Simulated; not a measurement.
System: YTlS$_{2}$, space group R-3m (No. 166), 4 atoms in the cell.

Space group R-3m:H (No. 166). a = 4.020 Å, b = 4.020 Å, c = 22.465 Å, α = 90.00°, β = 90.00°, γ = 120.00°
```tsv
atom	site	symmetry	x	y	z
Y	3a	-3m	0.0000	0.0000	0.0000
Tl	3b	-3m	0.6667	0.3333	0.8333
S	6c	3m	0.0000	0.0000	0.7329
```

Level of theory: DFT, r2SCAN, all-electron LAPW, scalar-relativistic, no spin polarisation, 7×7×7 k mesh.

What will the band structure and density of states look like? The path is Γ–T–H2–H0–L–Γ–S0–S2–F.

The bands leave a gap. The gap along this path is 1.79 eV and indirect, from the valence-band top at T to the conduction-band bottom at F; the smallest direct gap is 2.92 eV, at T. The top valence level at T is a single band, not degenerate (spin aside). The top valence band spans 2.0 eV and the lowest conduction band 1.2 eV. The direct gaps are 2.96 eV at L, 4.16 eV at H2 and 4.16 eV at H0.

Spin-orbit coupling is left out, which matters for Tl.

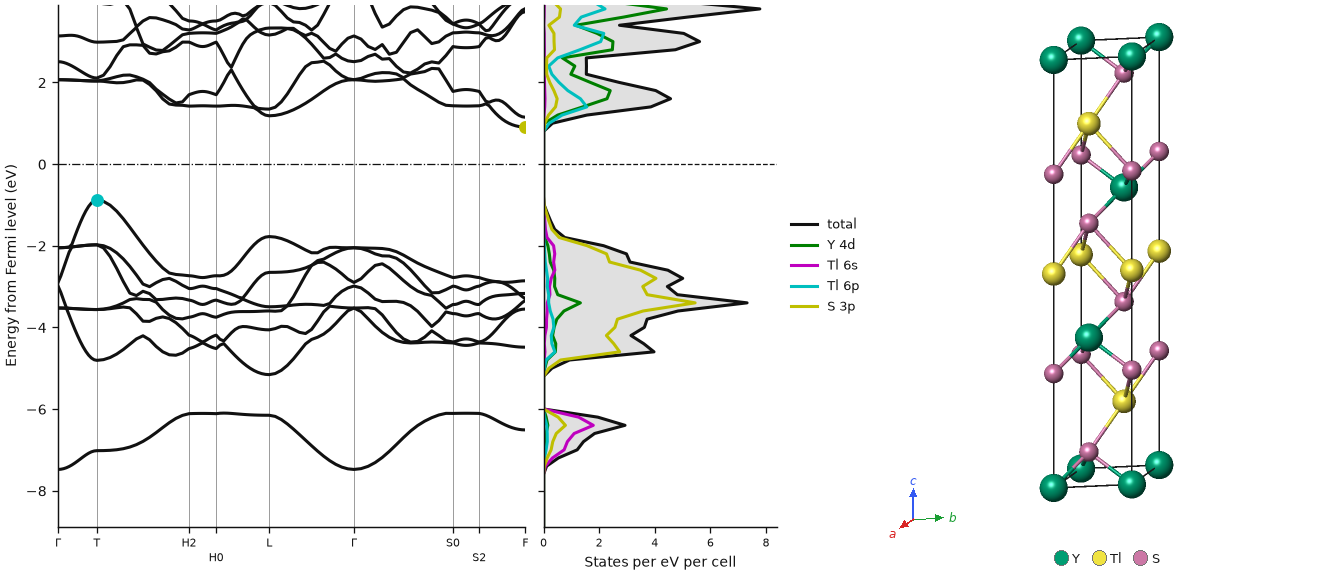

Band structure and density of states, beside the structure. Energies are counted from the Fermi level. The path runs straight from each named point to the next. The partial curves are projected on atomic shells.

Cost: the run behind this (4 atoms in its input) needed 76 s (wall time) on one thread of Intel Xeon Platinum 8259CL (Skylake/Cascade Lake). Command: `dft run input.yaml --threads 1 --pin off --max-ram 4096MiB --backend cpu --events-out ev --progress --plain --runs-dir out`. The host was shared, and the program was a development build.
